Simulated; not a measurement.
**Cu: 6 runs along one coordinate**

System: Cu (Immm, 1 atom in the cell).
Method: DFT PBE, scalar-relativistic, plane waves, PAW, no spin polarisation.

The 6 runs differ only in the geometry, by a strain of the cell at fixed fractional positions. Against run 4, the strain is εxx = −0.01 η, εxy = η and εyy = −0.01 η. The structure derives from an entry of the Crystallography Open Database.

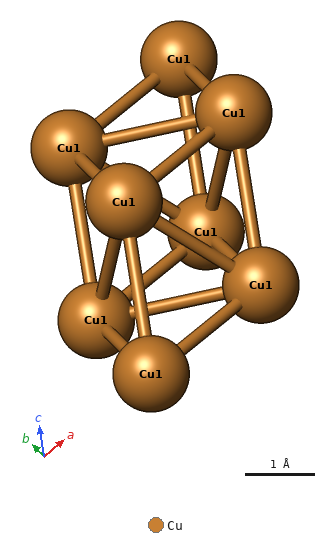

Figure 1. The structure of run 4 (ball-and-stick view of the reduced cell, seen slightly off an axis; atoms are numbered from 1 in the order of the input).

### Input of run 4
```yaml
crystal:
  lattice:
    - [0.0113429633, 1.8148741278, 1.8148741278]
    - [1.8148741278, 0.0113429633, 1.8148741278]
    - [1.8262170911, 1.8262170911, 0.0]
  atoms:
    - { symbol: Cu, position: [0.0, 0.0, 0.0] }
basis:
  ecutwfc: 420
kpoints:
  mp_grid: { grid: [28, 28, 28] }
hamiltonian:
  xc: pbe
scf:
  occupations: { method: gaussian, width: 0.15 }
output:
  forces: true
  stress: true
  eigenvalues: true
```

Command:
```bash
dft run input.yaml --threads 1 --pin off --max-ram 2560MiB --backend cpu --events-out ev --progress --plain --runs-dir out
```

Run 3 differs from it as follows:
```diff
-    - [0.0113429633, 1.8148741278, 1.8148741278]
-    - [1.8148741278, 0.0113429633, 1.8148741278]
-    - [1.8262170911, 1.8262170911, 0.0]
+    - [0.0045371853, 1.8148741278, 1.8148741278]
+    - [1.8148741278, 0.0045371853, 1.8148741278]
+    - [1.8194113131, 1.8194113131, 0.0]
```

### Results, with one run withheld

| run | strain parameter η (%) | free energy per atom, from the lowest run given (meV) | pressure (GPa) |
| --- | --- | --- | --- |
| 1 | −1.6251 | 0.94 | 0.04 |
| 2 | −1.1250 | 0.00 | −0.01 |
| 3 | −0.3750 | ? | ? |
| 4 | 0.0000 | 0.18 | 0.00 |
| 5 | 0.1250 | 0.39 | 0.01 |
| 6 | 0.2500 | 0.64 | 0.03 |

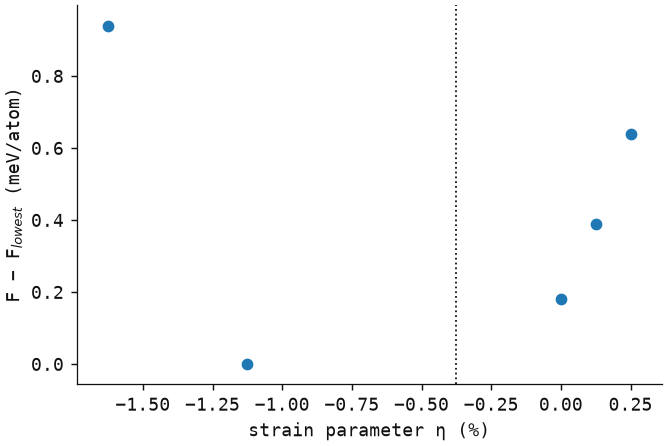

Figure 2. Free energy per atom of the runs given; the dotted line marks run 3.

Estimate the energy of run 3 from the others.

A cubic polynomial in the coordinate, fitted to the 5 runs given, misses them by under 0.01 meV per atom. With x = η + 0.4750, it reads F = −0.27758 + 0.38097 x + 1.232 x² − 0.017162 x³ (meV per atom). At run 3 it gives −0.23 meV per atom, and the run itself gives −0.23. The fit has its minimum at η = −0.6291 %.

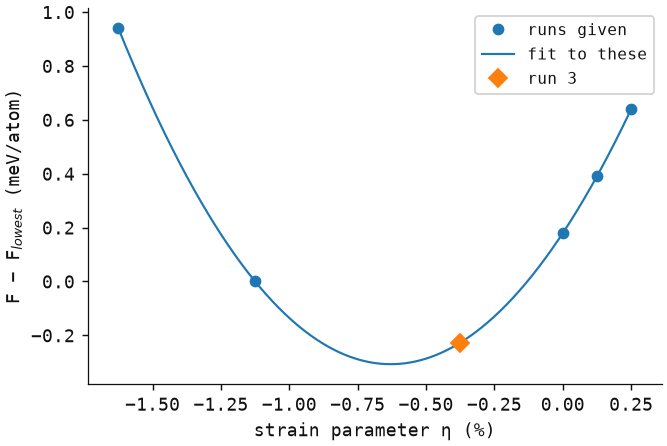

Figure 3. The fit and the withheld run.

### Output, shortened to warnings, some set-up lines, iterations and results (run 3)
```
Basis set: ecut = 420 eV, 259 PW (Γ), exchange–correlation on 36×36×36 points (8 copies of the dense FFT grid, shifted against one another)
Symmetry: 8 space group operations
k-points: 3060 of 21952
Initial density: superposition of atomic densities (neutral atoms: chi_scale 0, normalization atom), corrected by the library's trained network
[...]
SCF iter   1: F=—  HF=-6625.176142 eV  |F-HF|=—  |Δ(HF+E_count)|=         —  Δρ=7.33e-4  dr2=1.72e-5  ethr=1.77e-3  ⟨swp⟩=5.0  Hψ=210750  notcnv=0
SCF iter   2: F=—  HF=-6625.176266 eV  |F-HF|=—  |Δ(HF+E_count)|=   1.23e-4  Δρ=3.74e-4  dr2=4.31e-6  ethr=9.03e-8  ⟨swp⟩=3.1  Hψ=108546  notcnv=0
SCF iter   3: F=—  HF=-6625.176279 eV  |F-HF|=—  |Δ(HF+E_count)|=   1.37e-5  Δρ=9.91e-5  dr2=4.08e-7  ethr=2.27e-8  ⟨swp⟩=2.0  Hψ=58579  notcnv=0
SCF iter   4: F=-6625.176280 eV  HF=-6625.176279 eV  |F-HF|=6.97e-8  |Δ(HF+E_count)|=   2.17e-7  Δρ=2.69e-5  dr2=1.99e-8  ethr=2.15e-9  ⟨swp⟩=2.0  Hψ=58589  notcnv=0
SCF iter   5: F=-6625.176280 eV  HF=-6625.176280 eV  |F-HF|=4.46e-10  |Δ(HF+E_count)|=   7.26e-8  Δρ=2.12e-6  dr2=1.17e-10  ethr=1.05e-10  ⟨swp⟩=2.0  Hψ=55319  notcnv=0
SCF iter   6: F=-6625.176280 eV  HF=-6625.176280 eV  |F-HF|=1.00e-11  |Δ(HF+E_count)|=  2.40e-10  Δρ=1.17e-7  dr2=1.07e-12  ethr=1.00e-12  ⟨swp⟩=1.9  Hψ=139037  notcnv=0
SCF 1 converged in 6 iterations: F = -6625.176280 eV  dr2 = 1.07e-12
SCF converged after 6 iterations
Free energy (F): -6625.176280 eV
Harris-Foulkes:  -6625.176280 eV  (|F-HF|=1.00e-11)
Internal energy: -6625.173334 eV  (E = F + TS)
E sigma→0 (E₀):  -6625.174807 eV
Entropy (-TS):   -0.002945 eV (-2.945 meV/atom)
Fermi energy:    16.528922 eV
--- Per-component energies (eV) ---
  E_band       = -363.690773
  E_kinetic    = 299.794565
  E_local      = -4072.802550  (includes V_loc(G=0)·N_el)
  E_nonlocal   = 389.887431
  E_hartree    = 1793.441678
  E_xc         = -89.484392
  E_vxc        = -115.472656  (∫ρ·V_xc dr)
  E_paw        = -1662.952306  (= ΣΔE_a)
  E_vpaw       = -451.981266  (= ΣTr[D̂ρ^β])
  E_aug_tail   = 0.000262  (compensation charges beyond the density's cutoff)
  E_ewald      = -3283.058022
  E_smearing   = -0.002945  (= −TS)
  E_closure    = 0.000000  (closes the sum)
  Σ components = -6625.176280   (vs F -6625.176280, Δ=0.00e0)
--- Forces (eV/Å), atoms counted from 1 ---
  atom   1  Cu     0.00000000     0.00000000    -0.00000000
  max |Σ_I F_I| component: 6.16e-33 eV/Å
--- Stress (GPa, compression-positive) ---
       -0.019421      -0.421075      -0.000000
       -0.421075      -0.019421       0.000000
       -0.000000       0.000000      -0.026804
  P = ⅓ Tr σ = -0.0219 GPa (-0.219 kbar)
```

Cost: 6 timed runs behind this (PBE single point) took 75 to 89 s of wall time each (median 81 s), on one thread of Intel Xeon at 2.5 GHz (Skylake/Cascade Lake). The hosts were shared, so the times are rough. The program was a development build.
